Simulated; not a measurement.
Consider C.

Input file:

```
crystal:
  lattice:
    - [0.0, 1.7834, 1.729898]
    - [1.7834, 0.0, 1.729898]
    - [1.7834, 1.7834, 0.0]
  atoms:
    - { symbol: C, position: [0.5, 0.5, 0.5] }
    - { symbol: C, position: [0.75, 0.75, 0.75] }
kpoints:
  mp_grid: { grid: [20, 20, 20] }
scf:
  occupations: { method: fermi_dirac, width: 0.08 }
hamiltonian:
  xc: pbe
  pseudopotentials: { kind: paw }
output:
  forces: true
  stress: true
  eigenvalues: true
  efg: { contact_densities: true }
  write_density: true
  write_potential: true
  elf: true
  volumetric_format: npy
```

Command:

```sh
dft run input.yaml --threads 1 --pin off --max-ram 3072MiB --backend cpu --events-out ev --progress --plain --runs-dir out
```

Below, planes, directions and counts refer to the conventional cell (a = 2.52 Å, b = 2.52 Å, c = 3.46 Å, α = 90.00°, β = 90.00°, γ = 90.00°).

Space group I4₁/amd; changed on purpose from its base cell (zz strain of -3 %, PAW files); computed pressure about 16 GPa in this cell.

The calculation used DFT, PBE, PAW with the program's default frozen-core files, scalar-relativistic.

What can the converged valence pseudo-density and electron localisation function tell about the bonding?

Answer. C–C (1.53 Å): ρ at the midpoint is about 1.7 e/Å³; the ELF peaks at about 0.95 between the atoms, as expected for localised, covalent bonding.

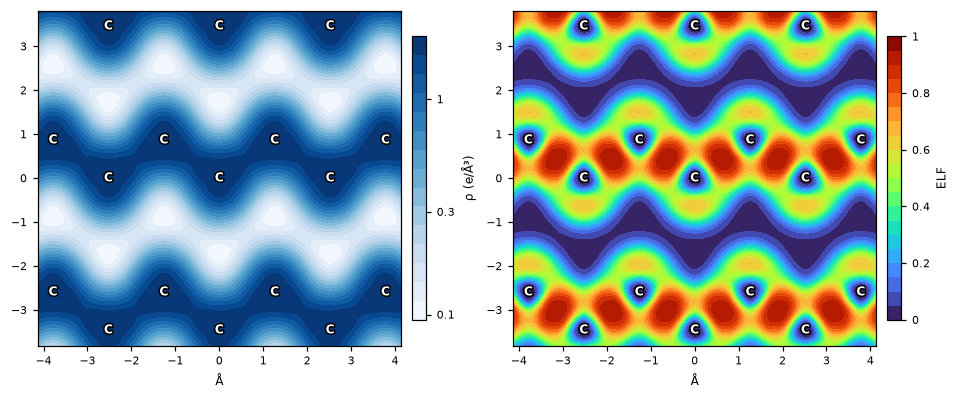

Computed valence pseudo-density and electron localisation function on the (100) plane of the conventional cell, in this order. 

Core electrons are frozen (PAW), and the valence fields are smoothed inside the atomic spheres.

The run behind this (2 atoms in its input) took 3.9 s (wall time) on one thread of Intel Xeon 6975P-C (Granite Rapids), with a peak memory of 0.41 GiB. The host was shared, so the time is rough. The program was a development build.
